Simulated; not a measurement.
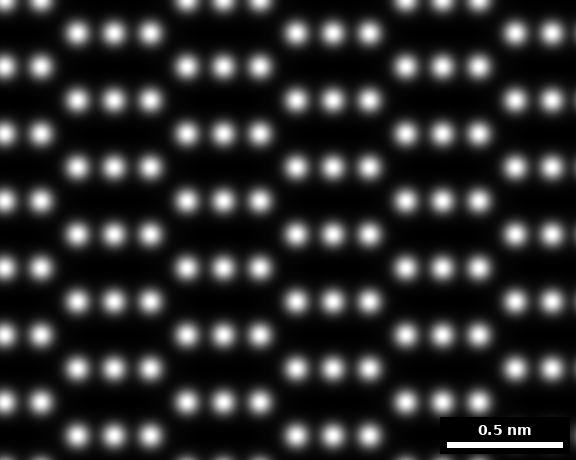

An image along [101] of one of the structures below (computed or model cells, partly hypothetical, each in its standard cell). The image is simulated as a sum over atoms of Z^1.7, blurred by a 0.74 Å probe (no channelling). The probe carries 15 % of its weight in a tail 2.5 times as wide. The display is stretched by a gamma of 0.8; percentages refer to the linear signal.

A. Lu
Space group Pm-3m (No. 221). a = 3.051 Å, b = 3.051 Å, c = 3.051 Å, α = 90.00°, β = 90.00°, γ = 90.00°
```csv
atom,site,symmetry,x,y,z
Lu,1a,m-3m,0.0000,0.0000,0.0000
```

B. Lu
Space group Fm-3m (No. 225). a = 4.680 Å, b = 4.680 Å, c = 4.680 Å, α = 90.00°, β = 90.00°, γ = 90.00°
| atom | site | symmetry | x | y | z |
| --- | --- | --- | --- | --- | --- |
| Lu | 4a | m-3m | 0.0000 | 0.0000 | 0.0000 |

C. Lu
Space group P6/mmm (No. 191). a = 5.502 Å, b = 5.502 Å, c = 3.446 Å, α = 90.00°, β = 90.00°, γ = 120.00°
```tsv
atom	site	symmetry	x	y	z
Lu	1a	6/mmm	0.0000	0.0000	0.0000
Lu	2d	-6m2	0.3333	0.6667	0.5000
```

D. Co
Space group P6_3/mmc (No. 194). a = 2.533 Å, b = 2.533 Å, c = 4.083 Å, α = 90.00°, β = 90.00°, γ = 120.00°
```tsv
atom	site	symmetry	x	y	z
Co	2c	-6m2	0.3333	0.6667	0.2500
```

Which of them gives this image?

C, Lu. Along [101] the projected cells are A 2.16 × 3.05 Å, 90°; B 2.87 × 2.87 Å, 109°; C 2.92 × 4.98 Å, 107°; D 2.15 × 2.44 Å, 116°. The image repeats as C does.

Structure C: the input geometry of an electronic-structure calculation (not necessarily at equilibrium); the starting structure was generated, so it need not be a known form of this composition.

Timing: 4 timed runs behind this needed 2.9 to 17 s of wall time each, on 2 to 4 threads of Arm Neoverse V2 (where recorded). Some hosts were shared with other jobs. The program was a development build.
